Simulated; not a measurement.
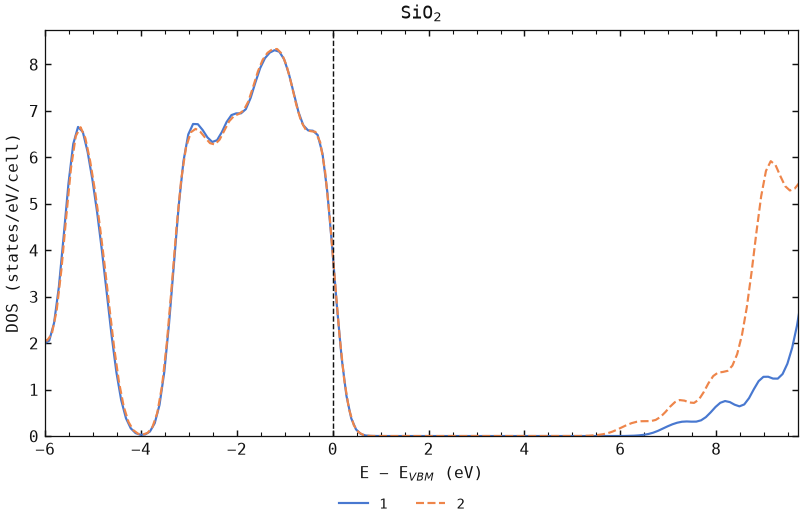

Total densities of states of SiO2, space group P3_221 (No. 154), 9 atoms in the cell (a = 4.917 Å, c = 5.432 Å (hexagonal axes)), by two methods on the same cell. The DOS curves are built from the levels of the k mesh with Gaussians 0.55 eV wide, which also blur the band edges; ripples of that width can come from the mesh. Each is counted from its own valence-band top.

Which curve is which? The methods: r2SCAN, LDA.

1 is r2SCAN; 2 is LDA. r2SCAN gives a gap of 6.60 eV and LDA gives a gap of 5.70 eV.

Settings. r2SCAN: built-in PAW, no spin polarisation, no spin-orbit coupling, 6×6×5 k mesh, 500 eV cutoff, Fermi-Dirac smearing of 0.05 eV. LDA: built-in PAW, no spin polarisation, no spin-orbit coupling, 6×6×5 k mesh, 420 eV cutoff, Fermi-Dirac smearing of 0.05 eV.

Gaps are the smallest over all k points computed. The PAW data sets were made with another functional. LDA, GGA and most meta-GGA functionals understate gaps.

Wall times with 9 atoms in the input: LDA band structure, 18 s; r2SCAN band structure, 34 s. They ran on 4 threads of Arm Neoverse V1. The times give a sense of scale, and aren't a controlled comparison. The hosts were shared with other jobs. The program was a development build.
